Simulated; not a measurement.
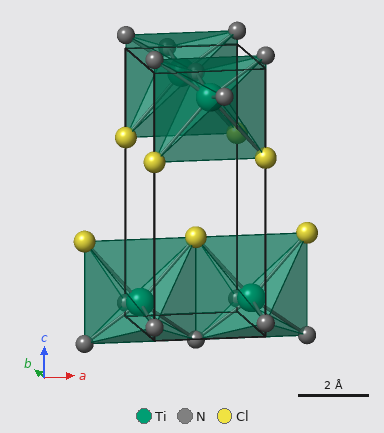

A polyhedral rendering, viewed slightly off an axis. The parallelepiped is the conventional unit cell. A few atoms beyond the faces are included.

The composition is TiNCl.

> What is the coordination of Ti?

Each Ti has four N and two Cl in a distorted octahedral arrangement (about 2.0 Å to N, 2.5 Å to Cl). Not all metal-metal contacts are counted.

> Does the bonding give isolated units, chains, sheets or a framework?

The bonds build TiNCl layers parallel to (001).

The cell started as a structure as deposited in the Crystallography Open Database. The atoms were relaxed in a fixed cell with DFT PBE+D3(BJ), scalar-relativistic, plane waves, PAW.

Cost: the PBE+D3(BJ) relaxation behind this took 2 min of wall time on one thread of Intel Xeon at 2.5 GHz (Skylake/Cascade Lake). Shared host; development build.
